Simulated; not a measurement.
# Hf: one change and its effect

System: Hf (Fm-3m, 1 atom in the cell).
Method of run A: DFT PBEsol, scalar-relativistic, plane waves, PAW, no spin polarisation.

The structure derives from an entry of the Crystallography Open Database. Text and figures count atoms from 1; the logs count them from 0 in places.

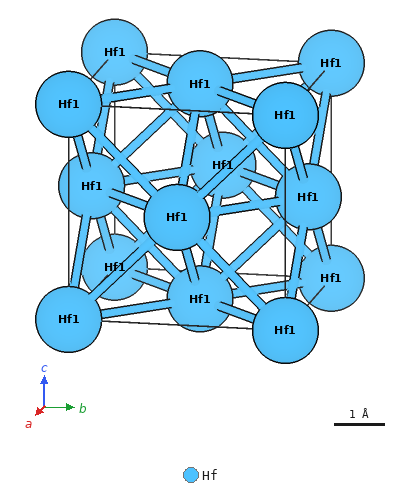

Figure 1. The structure (ball-and-stick view of the cell 4 times as large as that of the calculation, set on its symmetry axes, seen slightly off an axis; atoms are numbered from 1 in the order of the input).

## Input, run A
```yaml
crystal:
  lattice:
    - [0.0, 2.22, 2.22]
    - [2.22, 0.0, 2.22]
    - [2.22, 2.22, 0.0]
  atoms:
    - { symbol: Hf, position: [0.0, 0.0, 0.0] }
basis:
  ecutwfc: 420
kpoints:
  mp_grid: { grid: [20, 20, 20] }
hamiltonian:
  xc: pbesol
scf:
  occupations: { method: gaussian, width: 0.15 }
output:
  forces: true
  stress: true
  eigenvalues: true
```

Command:
```bash
dft run input.yaml --threads 1 --pin off --max-ram 1228MiB --backend cpu --events-out ev --progress --plain --runs-dir out
```

Hardware: 1 thread of an Arm (aarch64) CPU, shared host.

## Output, shortened to warnings, some set-up lines, iterations and results (run A)
```
Basis set: ecut = 420 eV, 411 PW (Γ), exchange–correlation on 48×48×48 points (8 copies of the dense FFT grid, shifted against one another)
Symmetry: 48 space group operations
k-points: 256 of 8000
Initial density: superposition of atomic densities (neutral atoms: chi_scale 0, normalization atom), corrected by the library's trained network
[...]
SCF iter   1: F=—  HF=-15597.963018 eV  |F-HF|=—  |Δ(HF+E_count)|=         —  Δρ=2.43e-3  dr2=5.67e-4  ethr=1.77e-3  ⟨swp⟩=4.8  Hψ=18003  notcnv=0
SCF iter   2: F=—  HF=-15597.963036 eV  |F-HF|=—  |Δ(HF+E_count)|=   1.78e-5  Δρ=1.42e-3  dr2=1.74e-4  ethr=2.18e-6  ⟨swp⟩=2.2  Hψ=9251  notcnv=0
SCF iter   3: F=—  HF=-15597.963126 eV  |F-HF|=—  |Δ(HF+E_count)|=   8.95e-5  Δρ=3.59e-4  dr2=1.37e-5  ethr=6.70e-7  ⟨swp⟩=2.0  Hψ=6636  notcnv=0
SCF iter   4: F=—  HF=-15597.963125 eV  |F-HF|=—  |Δ(HF+E_count)|=   3.78e-7  Δρ=4.00e-5  dr2=8.86e-8  ethr=5.28e-8  ⟨swp⟩=2.0  Hψ=7675  notcnv=0
SCF iter   5: F=—  HF=-15597.963126 eV  |F-HF|=—  |Δ(HF+E_count)|=   5.87e-7  Δρ=6.86e-6  dr2=6.47e-9  ethr=3.41e-10  ⟨swp⟩=2.1  Hψ=7830  notcnv=0
SCF iter   6: F=-15597.963126 eV  HF=-15597.963126 eV  |F-HF|=2.93e-8  |Δ(HF+E_count)|=   2.17e-8  Δρ=2.56e-6  dr2=4.25e-10  ethr=2.49e-11  ⟨swp⟩=4.2  Hψ=14590  notcnv=0
SCF 1 converged in 6 iterations: F = -15597.963126 eV  dr2 = 4.25e-10
SCF converged after 6 iterations
Free energy (F): -15597.963126 eV
Harris-Foulkes:  -15597.963126 eV  (|F-HF|=2.93e-8)
Internal energy: -15597.947016 eV  (E = F + TS)
E sigma→0 (E₀):  -15597.955071 eV
Entropy (-TS):   -0.016110 eV (-16.110 meV/atom)
Fermi energy:    20.056480 eV
--- Per-component energies (eV) ---
  E_band       = 46.817283
  E_kinetic    = 425.269524
  E_local      = -5016.853402  (includes V_loc(G=0)·N_el)
  E_nonlocal   = -1238.666071
  E_hartree    = 2362.309766
  E_xc         = -297.922469
  E_vxc        = -266.189082  (∫ρ·V_xc dr)
  E_paw        = -6807.459038  (= ΣΔE_a)
  E_vpaw       = 1418.637187  (= ΣTr[D̂ρ^β])
  E_aug_tail   = -0.000001  (compensation charges beyond the density's cutoff)
  E_ewald      = -5025.876417
  E_core_change = 1.251092  (= ΣΔE_core)
  E_smearing   = -0.016110  (= −TS)
  E_closure    = -0.000000  (closes the sum)
  Σ components = -15597.963126   (vs F -15597.963126, Δ=0.00e0)
--- Forces (eV/Å), atoms counted from 1 ---
  atom   1  Hf    -0.00000000     0.00000000    -0.00000000
  max |Σ_I F_I| component: 1.64e-32 eV/Å
--- Stress (GPa, compression-positive) ---
       -1.523652      -0.000000       0.000000
        0.000000      -1.523652       0.000000
        0.000000       0.000000      -1.523652
  P = ⅓ Tr σ = -1.5237 GPa (-15.237 kbar)
```

The input of run B differs as follows (lines with − go, lines with + come):
```diff
-  mp_grid: { grid: [20, 20, 20] }
+  mp_grid: { grid: [18, 18, 18] }
```

Predict how the results change.

The free energy of run B is 0.03 meV per atom lower, which measures how much it depends on this numerical setting. The number of SCF iterations is the same. The irreducible k-points go from 256 to 195.

## Output, shortened to warnings, some set-up lines, iterations and results (run B)
```
Basis set: ecut = 420 eV, 411 PW (Γ), exchange–correlation on 48×48×48 points (8 copies of the dense FFT grid, shifted against one another)
Symmetry: 48 space group operations
k-points: 195 of 5832
Initial density: superposition of atomic densities (neutral atoms: chi_scale 0, normalization atom), corrected by the library's trained network
[...]
SCF iter   1: F=—  HF=-15597.963048 eV  |F-HF|=—  |Δ(HF+E_count)|=         —  Δρ=2.41e-3  dr2=5.44e-4  ethr=1.77e-3  ⟨swp⟩=4.9  Hψ=13741  notcnv=0
SCF iter   2: F=—  HF=-15597.963058 eV  |F-HF|=—  |Δ(HF+E_count)|=   9.98e-6  Δρ=1.41e-3  dr2=1.65e-4  ethr=2.09e-6  ⟨swp⟩=2.2  Hψ=7015  notcnv=0
SCF iter   3: F=—  HF=-15597.963150 eV  |F-HF|=—  |Δ(HF+E_count)|=   9.19e-5  Δρ=3.57e-4  dr2=1.31e-5  ethr=6.33e-7  ⟨swp⟩=2.0  Hψ=5055  notcnv=0
SCF iter   4: F=—  HF=-15597.963151 eV  |F-HF|=—  |Δ(HF+E_count)|=   8.22e-7  Δρ=4.03e-5  dr2=8.84e-8  ethr=5.05e-8  ⟨swp⟩=2.0  Hψ=5849  notcnv=0
SCF iter   5: F=—  HF=-15597.963152 eV  |F-HF|=—  |Δ(HF+E_count)|=   5.62e-7  Δρ=6.25e-6  dr2=5.20e-9  ethr=3.40e-10  ⟨swp⟩=2.2  Hψ=6000  notcnv=0
SCF iter   6: F=-15597.963152 eV  HF=-15597.963152 eV  |F-HF|=2.91e-8  |Δ(HF+E_count)|=   2.27e-8  Δρ=2.40e-6  dr2=3.86e-10  ethr=2.00e-11  ⟨swp⟩=4.3  Hψ=11226  notcnv=0
SCF 1 converged in 6 iterations: F = -15597.963152 eV  dr2 = 3.86e-10
SCF converged after 6 iterations
Free energy (F): -15597.963152 eV
Harris-Foulkes:  -15597.963152 eV  (|F-HF|=2.91e-8)
Internal energy: -15597.946977 eV  (E = F + TS)
E sigma→0 (E₀):  -15597.955064 eV
Entropy (-TS):   -0.016175 eV (-16.175 meV/atom)
Fermi energy:    20.056819 eV
--- Per-component energies (eV) ---
  E_band       = 46.824107
  E_kinetic    = 425.273195
  E_local      = -5016.865879  (includes V_loc(G=0)·N_el)
  E_nonlocal   = -1238.663815
  E_hartree    = 2362.321321
  E_xc         = -297.924551
  E_vxc        = -266.191534  (∫ρ·V_xc dr)
  E_paw        = -6807.461920  (= ΣΔE_a)
  E_vpaw       = 1418.629488  (= ΣTr[D̂ρ^β])
  E_aug_tail   = -0.000001  (compensation charges beyond the density's cutoff)
  E_ewald      = -5025.876417
  E_core_change = 1.251092  (= ΣΔE_core)
  E_smearing   = -0.016175  (= −TS)
  E_closure    = 0.000000  (closes the sum)
  Σ components = -15597.963152   (vs F -15597.963152, Δ=0.00e0)
--- Forces (eV/Å), atoms counted from 1 ---
  atom   1  Hf    -0.00000000    -0.00000000     0.00000000
  max |Σ_I F_I| component: 3.62e-31 eV/Å
--- Stress (GPa, compression-positive) ---
       -1.515607      -0.000000       0.000000
       -0.000000      -1.515607       0.000000
        0.000000       0.000000      -1.515607
  P = ⅓ Tr σ = -1.5156 GPa (-15.156 kbar)
```

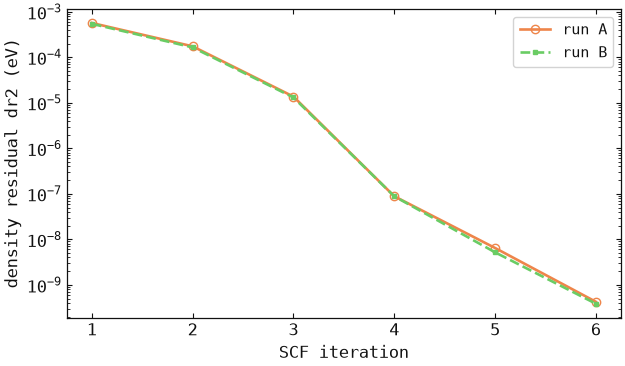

Figure 2. Convergence of the two runs: density residual dr2 against the SCF iteration. Run A takes 6 iterations in all, and run B takes 6.

## The two runs side by side

```csv
quantity,run A,run B
outcome,converged,converged
free energy per atom (eV),−15597.9631,−15597.9632
"energy per atom, smearing taken to zero (eV)",−15597.9551,−15597.9551
gap on the mesh (eV),0.00,0.00
pressure (GPa),−1.52,−1.52
largest force (eV/Å),0.000,0.000
SCF iterations,6,6
irreducible k-points,256,195
plane waves at Γ,411,411
wall time (shared host),4.2 s,3.3 s
```

For both runs: Spin–orbit coupling is left out, which matters for Hf.
